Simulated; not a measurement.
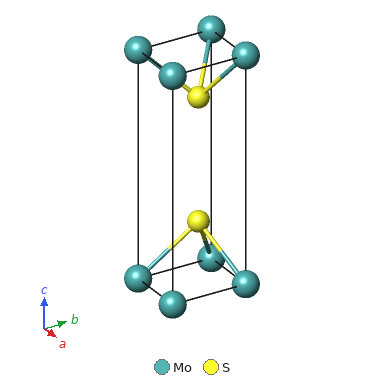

System: MoS₂, space group P-6m2 (No. 187). The picture shows the cell.

Input of the run:
```
crystal:
  lattice:
    - [3.170960109, 0.0, 0.0]
    - [-1.5854800545, 2.7461320088, 0.0]
    - [0.0, 0.0, 6.8100356761]
  atoms:
    - { symbol: Mo, position: [0.0, 0.0, 0.0] }
    - { symbol: S, position: [0.3333333333, 0.6666666667, 0.2285274094] }
    - { symbol: S, position: [0.3333333333, 0.6666666667, 0.7714725906] }
kpoints:
  mp_grid: { grid: [9, 9, 4] }
hamiltonian:
  xc: pbe
scf:
  occupations: { method: fixed }
dielectric: {}
```

Launched with:
```bash
dft run input.yaml --threads 2 --pin off --max-ram 2211MiB --backend cpu --events-out ev --progress --plain --runs-dir out
```

Calculation: Born effective charges by linear response at the zone centre, in units of the proton charge, Cartesian axes of the given cell; DFT, PBE, plane waves, PAW. Level: PBE, no spin polarisation.

periodic directions 3; potentials PAW; wave cutoff 420 eV; k mesh 9×9×4.

What does the calculation give for the mean Born effective charge of each atom? The cases: Mo; S 1; S 2.

The largest in size is that of Mo, −0.77 e, and the charges add up to 0.00 e. Mo is the most anisotropic: its diagonal components run from −1.00 to −0.33 e. The Born charge xx, in e, is −0.997 for Mo, 0.499 for S 1 and 0.499 for S 2. The Born charge zz, in e, is −0.326 for Mo, 0.163 for S 1 and 0.163 for S 2.

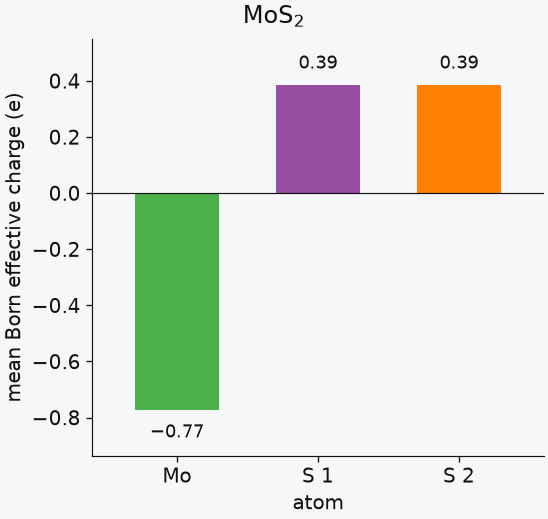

Cost: a run of the calculation behind this (3 atoms in its input) took 48 s (wall time) on 2 threads of Arm Neoverse V1, with a peak memory of 0.66 GiB. The host was shared with other jobs. The program was a development build.
